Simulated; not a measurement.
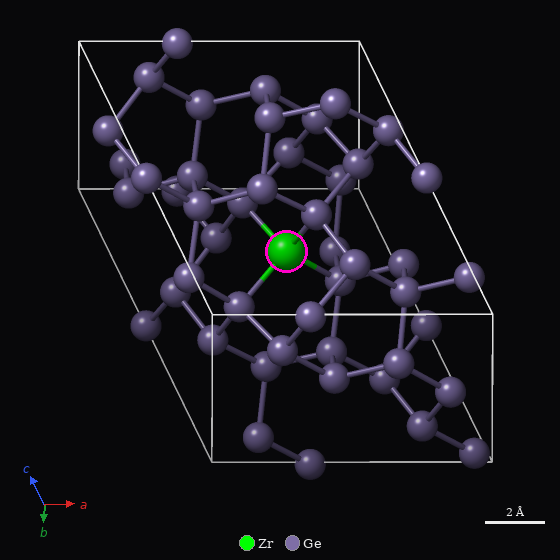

Drawn in the ball-and-stick manner and seen from a general direction. The lines enclose the supercell; boundary atoms appear with their images. The host is Ge, in a cell of 32 sites, and the cell is neutral. A ring marks the defect's site.

### What defect is present?

Zirconium on a germanium site (a substitutional impurity). It is bonded to four Ge in a tetrahedral arrangement at about 2.6 Å.

The atoms were relaxed in the host's cell with DFT PBEsol, scalar-relativistic, plane waves, PAW.

Run time: the PBEsol relaxation behind this (32 atoms in its input) took 10 min of wall time on 4 threads of Arm Neoverse V1, with a peak memory of 4.3 GiB. The machine was shared, so the time is rough. The program was a development build.
